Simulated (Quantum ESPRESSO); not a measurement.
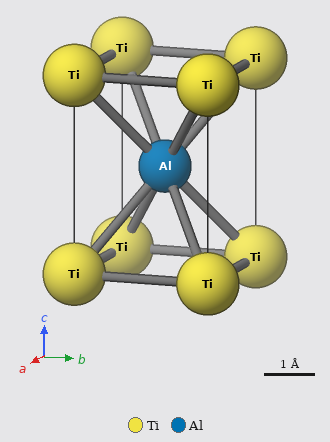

The structure (ball-and-stick view of the cell of the calculation, seen slightly off an axis). Near neighbours in the crystal (not all of them lie inside the picture): Ti has 8 Al at 2.85 Å and 4 Ti at 2.84 Å; Al has 4 Al at 2.84 Å and 8 Ti at 2.85 Å.

## Projected density-of-states run, with input and output: TiAl (part 1 of 2)

- system: TiAl (P4/mmm, 2 atoms in the cell)
- method: Kohn-Sham DFT of a periodic cell, PBE with D3(BJ), PseudoDojo 0.5 SR PBE standard, no spin polarisation (Quantum ESPRESSO 7.5)

The structure derives from an entry of the Crystallography Open Database.

### Input
```
&CONTROL
  calculation = 'scf'
  prefix = 'pwscf'
  outdir = './tmp'
  pseudo_dir = './pseudo'
  tprnfor = .true.
  tstress = .true.
  disk_io = 'low'
/
&SYSTEM
  ibrav = 0
  nat = 2
  ntyp = 2
  ecutwfc = 84
  nbnd = 13
  occupations = 'smearing'
  smearing = 'mv'
  degauss = 0.00367493
  vdw_corr = 'grimme-d3'
  dftd3_version = 4
/
&ELECTRONS
  conv_thr = 4d-10
  electron_maxstep = 120
  mixing_beta = 0.5
/
ATOMIC_SPECIES
Ti    47.8670 Ti.upf
Al    26.9815 Al.upf
CELL_PARAMETERS angstrom
   2.8373000000    0.0000000000    0.0000000000
   0.0000000000    2.8373000000    0.0000000000
   0.0000000000    0.0000000000    4.0591000000
ATOMIC_POSITIONS crystal
Ti     0.0000000000    0.0000000000    0.0000000000
Al     0.5000000000    0.5000000000    0.5000000000
K_POINTS automatic
9 9 7 0 0 0
```

### File nscf.in
```
&CONTROL
  calculation = 'nscf'
  prefix = 'pwscf'
  outdir = './tmp'
  pseudo_dir = './pseudo'
  disk_io = 'low'
/
&SYSTEM
  ibrav = 0
  nat = 2
  ntyp = 2
  ecutwfc = 84
  nbnd = 13
  occupations = 'tetrahedra_opt'
  vdw_corr = 'grimme-d3'
  dftd3_version = 4
/
&ELECTRONS
  conv_thr = 1d-08
  electron_maxstep = 120
  mixing_beta = 0.5
/
ATOMIC_SPECIES
Ti    47.8670 Ti.upf
Al    26.9815 Al.upf
CELL_PARAMETERS angstrom
   2.8373000000    0.0000000000    0.0000000000
   0.0000000000    2.8373000000    0.0000000000
   0.0000000000    0.0000000000    4.0591000000
ATOMIC_POSITIONS crystal
Ti     0.0000000000    0.0000000000    0.0000000000
Al     0.5000000000    0.5000000000    0.5000000000
K_POINTS automatic
14 14 11 0 0 0
```

### File projwfc.in
```
&PROJWFC
  prefix = 'pwscf'
  outdir = './tmp'
  filpdos = 'p'
  Emin = -4
  Emax = 21
  DeltaE = 0.05
/
```

Run on 1 thread of Arm Neoverse V1, 24 GiB of memory available, shared host.

Launched with:
```bash
OMP_NUM_THREADS=1 pw.x -in pw.in > pw.out
OMP_NUM_THREADS=1 pw.x -in nscf.in > nscf.out
OMP_NUM_THREADS=1 projwfc.x -in projwfc.in > projwfc.out
```

### Output
```
This program is part of the open-source Quantum ESPRESSO suite
     for quantum simulation of materials; please cite
         "P. Giannozzi et al., J. Phys.:Condens. Matter 21 395502 (2009);
         "P. Giannozzi et al., J. Phys.:Condens. Matter 29 465901 (2017);
         "P. Giannozzi et al., J. Chem. Phys. 152 154105 (2020);
          URL
     in publications or presentations arising from this work. More details at

     Message from routine setup:
     using ibrav=0 with symmetry is DISCOURAGED, use correct ibrav instead

     G-vector sticks info
     --------------------
     sticks:   dense  smooth     PW     G-vecs:    dense   smooth      PW
     Sum         769     769    225                22997    22997    3689

     Using Slab Decomposition

     bravais-lattice index     =            0
     lattice parameter (alat)  =       5.3617  a.u.
     unit-cell volume          =     220.5144 (a.u.)^3
     number of atoms/cell      =            2
     number of atomic types    =            2
     number of electrons       =        15.00
     number of Kohn-Sham states=           13
     kinetic-energy cutoff     =      84.0000  Ry
     charge density cutoff     =     336.0000  Ry
     scf convergence threshold =      4.0E-10
     mixing beta               =       0.5000
     number of iterations used =            8  plain     mixing
     Exchange-correlation= PBE
                           (   1   4   3   4   0   0   0)

     celldm(1)=   5.361720  celldm(2)=   0.000000  celldm(3)=   0.000000
     celldm(4)=   0.000000  celldm(5)=   0.000000  celldm(6)=   0.000000

     crystal axes: (cart. coord. in units of alat)
               a(1) = (   1.000000   0.000000   0.000000 )
               a(2) = (   0.000000   1.000000   0.000000 )
               a(3) = (   0.000000   0.000000   1.430621 )

     reciprocal axes: (cart. coord. in units 2 pi/alat)
               b(1) = (  1.000000  0.000000  0.000000 )
               b(2) = (  0.000000  1.000000  0.000000 )
               b(3) = (  0.000000  0.000000  0.698997 )

     PseudoPot. # 1 for Ti read from file:
     Ti.upf
     Pseudo is Norm-conserving + core correction, Zval = 12.0
     Generated using ONCVPSP code by D. R. Hamann
     Using radial grid of 1586 points,  6 beta functions with:
                l(1) =   0
                l(2) =   0
                l(3) =   1
                l(4) =   1
                l(5) =   2
                l(6) =   2

     PseudoPot. # 2 for Al read from file:
     Al.upf
     Pseudo is Norm-conserving + core correction, Zval =  3.0
     Generated using ONCVPSP code by D. R. Hamann
     Using radial grid of 1876 points,  6 beta functions with:
                l(1) =   0
                l(2) =   0
                l(3) =   1
                l(4) =   1
                l(5) =   2
                l(6) =   2

     atomic species   valence    mass     pseudopotential
     Ti               12.00    47.86700     Ti( 1.00)
     Al                3.00    26.98150     Al( 1.00)

     16 Sym. Ops., with inversion, found

   Cartesian axes

     site n.     atom                  positions (alat units)
         1        Ti     tau(   1) = (   0.0000000   0.0000000   0.0000000  )
         2        Al     tau(   2) = (   0.5000000   0.5000000   0.7153103  )

     --------------------------------------------
     DFT-D3 Dispersion Correction (3-body terms):
     --------------------------------------------
       Reference C6 values for interpolation:

         atom   Coordination number   C6
         Al         0.000          1081.08
         Al         0.965           875.51
         Al         1.931           513.50
         Al         2.915           307.19
         Ti         0.000          2723.84
         Ti         1.830           604.00
         Ti         3.868           643.18

       Values used:

         atom   Coordination number  R0_AB[au]  C6      C8
         Ti        10.653            3.557    643.18  76289.64
         Al         9.732            3.789    307.19  29441.29

         Molecular C6 ( Ry / a.u.^6 ) =      1837.45

     number of k points=    60  Marzari-Vanderbilt smearing, width (Ry)=  0.0037
                       cart. coord. in units 2pi/alat
        k(    1) = (   0.0000000   0.0000000   0.0000000), wk =   0.0035273
        k(    2) = (   0.0000000   0.0000000   0.0998568), wk =   0.0070547
        k(    3) = (   0.0000000   0.0000000   0.1997135), wk =   0.0070547
        k(    4) = (   0.0000000   0.0000000   0.2995703), wk =   0.0070547
        k(    5) = (   0.0000000   0.1111111   0.0000000), wk =   0.0141093
        k(    6) = (   0.0000000   0.1111111   0.0998568), wk =   0.0282187
        k(    7) = (   0.0000000   0.1111111   0.1997135), wk =   0.0282187
        k(    8) = (   0.0000000   0.1111111   0.2995703), wk =   0.0282187
        k(    9) = (   0.0000000   0.2222222   0.0000000), wk =   0.0141093
        k(   10) = (   0.0000000   0.2222222   0.0998568), wk =   0.0282187
        k(   11) = (   0.0000000   0.2222222   0.1997135), wk =   0.0282187
        k(   12) = (   0.0000000   0.2222222   0.2995703), wk =   0.0282187
        k(   13) = (   0.0000000   0.3333333   0.0000000), wk =   0.0141093
        k(   14) = (   0.0000000   0.3333333   0.0998568), wk =   0.0282187
        k(   15) = (   0.0000000   0.3333333   0.1997135), wk =   0.0282187
        k(   16) = (   0.0000000   0.3333333   0.2995703), wk =   0.0282187
        k(   17) = (   0.0000000   0.4444444   0.0000000), wk =   0.0141093
        k(   18) = (   0.0000000   0.4444444   0.0998568), wk =   0.0282187
        k(   19) = (   0.0000000   0.4444444   0.1997135), wk =   0.0282187
        k(   20) = (   0.0000000   0.4444444   0.2995703), wk =   0.0282187
        k(   21) = (   0.1111111   0.1111111   0.0000000), wk =   0.0141093
        k(   22) = (   0.1111111   0.1111111   0.0998568), wk =   0.0282187
        k(   23) = (   0.1111111   0.1111111   0.1997135), wk =   0.0282187
        k(   24) = (   0.1111111   0.1111111   0.2995703), wk =   0.0282187
        k(   25) = (   0.1111111   0.2222222   0.0000000), wk =   0.0282187
        k(   26) = (   0.1111111   0.2222222   0.0998568), wk =   0.0564374
        k(   27) = (   0.1111111   0.2222222   0.1997135), wk =   0.0564374
        k(   28) = (   0.1111111   0.2222222   0.2995703), wk =   0.0564374
        k(   29) = (   0.1111111   0.3333333   0.0000000), wk =   0.0282187
        k(   30) = (   0.1111111   0.3333333   0.0998568), wk =   0.0564374
        k(   31) = (   0.1111111   0.3333333   0.1997135), wk =   0.0564374
        k(   32) = (   0.1111111   0.3333333   0.2995703), wk =   0.0564374
        k(   33) = (   0.1111111   0.4444444   0.0000000), wk =   0.0282187
        k(   34) = (   0.1111111   0.4444444   0.0998568), wk =   0.0564374
        k(   35) = (   0.1111111   0.4444444   0.1997135), wk =   0.0564374
        k(   36) = (   0.1111111   0.4444444   0.2995703), wk =   0.0564374
        k(   37) = (   0.2222222   0.2222222   0.0000000), wk =   0.0141093
        k(   38) = (   0.2222222   0.2222222   0.0998568), wk =   0.0282187
        k(   39) = (   0.2222222   0.2222222   0.1997135), wk =   0.0282187
        k(   40) = (   0.2222222   0.2222222   0.2995703), wk =   0.0282187
        k(   41) = (   0.2222222   0.3333333   0.0000000), wk =   0.0282187
        k(   42) = (   0.2222222   0.3333333   0.0998568), wk =   0.0564374
        k(   43) = (   0.2222222   0.3333333   0.1997135), wk =   0.0564374
        k(   44) = (   0.2222222   0.3333333   0.2995703), wk =   0.0564374
        k(   45) = (   0.2222222   0.4444444   0.0000000), wk =   0.0282187
        k(   46) = (   0.2222222   0.4444444   0.0998568), wk =   0.0564374
        k(   47) = (   0.2222222   0.4444444   0.1997135), wk =   0.0564374
        k(   48) = (   0.2222222   0.4444444   0.2995703), wk =   0.0564374
        k(   49) = (   0.3333333   0.3333333   0.0000000), wk =   0.0141093
        k(   50) = (   0.3333333   0.3333333   0.0998568), wk =   0.0282187
        k(   51) = (   0.3333333   0.3333333   0.1997135), wk =   0.0282187
        k(   52) = (   0.3333333   0.3333333   0.2995703), wk =   0.0282187
        k(   53) = (   0.3333333   0.4444444   0.0000000), wk =   0.0282187
        k(   54) = (   0.3333333   0.4444444   0.0998568), wk =   0.0564374
        k(   55) = (   0.3333333   0.4444444   0.1997135), wk =   0.0564374
        k(   56) = (   0.3333333   0.4444444   0.2995703), wk =   0.0564374
        k(   57) = (   0.4444444   0.4444444   0.0000000), wk =   0.0141093
        k(   58) = (   0.4444444   0.4444444   0.0998568), wk =   0.0282187
        k(   59) = (   0.4444444   0.4444444   0.1997135), wk =   0.0282187
        k(   60) = (   0.4444444   0.4444444   0.2995703), wk =   0.0282187

     Dense  grid:    22997 G-vectors     FFT dimensions: (  32,  32,  45)

     Initial potential from superposition of free atoms

     starting charge      14.9960, renormalised to      15.0000
     Starting wfcs are   14 randomized atomic wfcs

     Self-consistent Calculation

     iteration #  1     ecut=    84.00 Ry     beta= 0.50
     Davidson diagonalization with overlap
     ethr =  1.00E-02,  avg # of iterations =  3.8

     Threshold (ethr) on eigenvalues was too large:
     Diagonalizing with lowered threshold

     Davidson diagonalization with overlap
     ethr =  2.32E-04,  avg # of iterations =  3.2

     total energy              =    -123.46479372 Ry
     estimated scf accuracy    <       0.03926709 Ry

     iteration #  2     ecut=    84.00 Ry     beta= 0.50
     Davidson diagonalization with overlap
     ethr =  2.62E-04,  avg # of iterations =  2.0

     total energy              =    -123.46840276 Ry
     estimated scf accuracy    <       0.00481254 Ry

     iteration #  3     ecut=    84.00 Ry     beta= 0.50
     Davidson diagonalization with overlap
     ethr =  3.21E-05,  avg # of iterations =  3.5

     total energy              =    -123.46891085 Ry
     estimated scf accuracy    <       0.00427224 Ry

     iteration #  4     ecut=    84.00 Ry     beta= 0.50
     Davidson diagonalization with overlap
     ethr =  2.85E-05,  avg # of iterations =  1.7

     total energy              =    -123.46960504 Ry
     estimated scf accuracy    <       0.00024311 Ry

     iteration #  5     ecut=    84.00 Ry     beta= 0.50
     Davidson diagonalization with overlap
     ethr =  1.62E-06,  avg # of iterations =  3.4

     total energy              =    -123.46962658 Ry
     estimated scf accuracy    <       0.00000259 Ry

     iteration #  6     ecut=    84.00 Ry     beta= 0.50
     Davidson diagonalization with overlap
     ethr =  1.72E-08,  avg # of iterations =  3.5

     total energy              =    -123.46962772 Ry
     estimated scf accuracy    <       0.00000031 Ry

     iteration #  7     ecut=    84.00 Ry     beta= 0.50
     Davidson diagonalization with overlap
     ethr =  2.09E-09,  avg # of iterations =  2.1

     total energy              =    -123.46962779 Ry
     estimated scf accuracy    <       0.00000007 Ry

     iteration #  8     ecut=    84.00 Ry     beta= 0.50
     Davidson diagonalization with overlap
     ethr =  4.75E-10,  avg # of iterations =  2.0

     total energy              =    -123.46962780 Ry
     estimated scf accuracy    <          6.5E-09 Ry

     iteration #  9     ecut=    84.00 Ry     beta= 0.50
     Davidson diagonalization with overlap
     ethr =  4.35E-11,  avg # of iterations =  2.1

     End of self-consistent calculation

          k = 0.0000 0.0000 0.0000 (  2871 PWs)   bands (ev):

   -45.7357 -22.1361 -21.7106 -21.7106   1.8824   9.0646  10.0717  10.5855
    13.0257  13.0257  14.1499  17.0884  19.1096

          k = 0.0000 0.0000 0.0999 (  2851 PWs)   bands (ev):

   -45.7356 -22.1394 -21.7105 -21.7105   2.0687   8.3023  10.1033  10.9322
    12.9495  12.9495  14.1526  17.7024  19.4139

          k = 0.0000 0.0000 0.1997 (  2866 PWs)   bands (ev):

   -45.7353 -22.1467 -21.7103 -21.7103   2.5878   6.9692  10.1765  11.3274
    12.7910  12.7910  14.1586  19.0745  19.1765

          k = 0.0000 0.0000 0.2996 (  2874 PWs)   bands (ev):

   -45.7351 -22.1526 -21.7101 -21.7101   3.2266   5.8503  10.2376  11.5434
    12.6743  12.6743  14.1635  18.8106  20.1677

          k = 0.0000 0.1111 0.0000 (  2859 PWs)   bands (ev):

   -45.7293 -22.1297 -21.7651 -21.7059   2.1225   9.2529  10.1494  10.3763
    13.0651  13.2959  13.9229  16.8148  17.1583

          k = 0.0000 0.1111 0.0999 (  2859 PWs)   bands (ev):

   -45.7292 -22.1329 -21.7650 -21.7058   2.3037   8.4741  10.1877  10.7704
    12.9918  13.0797  13.9295  17.0876  17.7852

          k = 0.0000 0.1111 0.1997 (  2855 PWs)   bands (ev):

   -45.7289 -22.1400 -21.7646 -21.7056   2.8059   7.1769  10.2791  11.2313
    12.6494  12.8396  13.9425  17.5468  19.2456

          k = 0.0000 0.1111 0.2996 (  2868 PWs)   bands (ev):

   -45.7287 -22.1457 -21.7643 -21.7054   3.4128   6.1043  10.3584  11.5872
    12.2583  12.7274  13.9517  17.8485  20.2278

          k = 0.0000 0.2222 0.0000 (  2862 PWs)   bands (ev):

   -45.7130 -22.1135 -21.9015 -21.6941   2.8279   9.6823   9.9338  10.1406
    13.1667  13.4199  13.9729  14.7880  17.0562

          k = 0.0000 0.2222 0.0999 (  2860 PWs)   bands (ev):

   -45.7129 -22.1164 -21.9012 -21.6940   2.9932   8.8725  10.1213  10.4761
    13.0999  13.4315  13.4328  15.1041  17.9238

          k = 0.0000 0.2222 0.1997 (  2858 PWs)   bands (ev):

   -45.7127 -22.1229 -21.9006 -21.6938   3.4426   7.7356  10.3438  10.7827
    12.6019  12.9646  13.4540  15.7667  19.4939

          k = 0.0000 0.2222 0.2996 (  2854 PWs)   bands (ev):

   -45.7125 -22.1281 -21.9001 -21.6936   3.9565   6.8224  10.5893  10.9538
    12.0063  12.8654  13.4679  16.3611  19.4561

          k = 0.0000 0.3333 0.0000 (  2860 PWs)   bands (ev):

   -45.6945 -22.0949 -22.0539 -21.6806   3.9609   9.0260   9.5124  10.2871
    12.9313  13.2857  14.3078  14.8973  16.8377

          k = 0.0000 0.3333 0.0999 (  2876 PWs)   bands (ev):

   -45.6944 -22.0975 -22.0535 -21.6805   4.0969   8.8955   9.3491  10.4682
    12.9399  13.2344  13.8793  14.6093  17.7834

          k = 0.0000 0.3333 0.1997 (  2867 PWs)   bands (ev):

   -45.6942 -22.1034 -22.0525 -21.6802   4.4488   8.3644   9.3821  10.6692
    12.8430  12.9602  13.1231  14.9283  18.1021

          k = 0.0000 0.3333 0.2996 (  2872 PWs)   bands (ev):

   -45.6940 -22.1081 -22.0518 -21.6800   4.8054   7.8714   9.4937  10.7271
    12.2540  12.9814  13.0332  15.2872  17.5544

          k = 0.0000 0.4444 0.0000 (  2872 PWs)   bands (ev):

   -45.6824 -22.1518 -22.0828 -21.6718   5.4663   7.2495   9.2655  10.6106
    12.6452  13.3655  14.9734  15.8318  16.3665

          k = 0.0000 0.4444 0.0999 (  2877 PWs)   bands (ev):

   -45.6823 -22.1513 -22.0852 -21.6717   5.5488   7.2910   9.3277  10.5817
    12.6556  13.3192  14.2500  15.3814  16.7636

          k = 0.0000 0.4444 0.1997 (  2874 PWs)   bands (ev):

   -45.6821 -22.1502 -22.0906 -21.6714   5.6970   7.5390   9.4079  10.4449
    12.6793  13.0365  13.2186  15.0548  16.6952

          k = 0.0000 0.4444 0.2996 (  2875 PWs)   bands (ev):

   -45.6819 -22.1493 -22.0950 -21.6712   5.7676   8.0663   9.2071  10.2518
    12.3602  12.6987  13.1410  14.8046  16.5979

          k = 0.1111 0.1111 0.0000 (  2867 PWs)   bands (ev):

   -45.7229 -22.1234 -21.7630 -21.7572   2.3599   9.4299  10.2469  10.2714
    12.7157  13.6587  13.8588  16.6016  17.0514

          k = 0.1111 0.1111 0.0999 (  2860 PWs)   bands (ev):

   -45.7228 -22.1264 -21.7629 -21.7571   2.5361   8.6364  10.2888  10.7171
    12.5680  13.5473  13.7035  16.8248  17.8511

          k = 0.1111 0.1111 0.1997 (  2868 PWs)   bands (ev):

   -45.7226 -22.1333 -21.7624 -21.7568   3.0216   7.3791  10.3941  11.2350
    12.2624  13.0586  13.7068  17.2941  18.7352

          k = 0.1111 0.1111 0.2996 (  2851 PWs)   bands (ev):

   -45.7224 -22.1389 -21.7621 -21.7565   3.5985   6.3521  10.4943  11.6603
    12.0282  12.6110  13.7187  17.6427  19.2093

          k = 0.1111 0.2222 0.0000 (  2866 PWs)   bands (ev):

   -45.7067 -22.1073 -21.8958 -21.7473   3.0576   9.8020   9.9749  10.3136
    12.5801  13.1309  14.6485  14.8954  17.1247

          k = 0.1111 0.2222 0.0999 (  2860 PWs)   bands (ev):

   -45.7066 -22.1101 -21.8955 -21.7471   3.2180   9.0063  10.2448  10.5914
    12.4004  13.1399  14.1123  15.2083  18.1180

          k = 0.1111 0.2222 0.1997 (  2868 PWs)   bands (ev):

   -45.7064 -22.1165 -21.8949 -21.7468   3.6518   7.9184  10.4613  10.9357
    12.0613  13.1256  13.3822  15.8796  18.7388

          k = 0.1111 0.2222 0.2996 (  2853 PWs)   bands (ev):
```

Timing: the Quantum ESPRESSO run behind this (2 atoms in its input) needed 86 s (wall time) on one thread of Arm Neoverse V1. The machine was shared, so the time is rough.
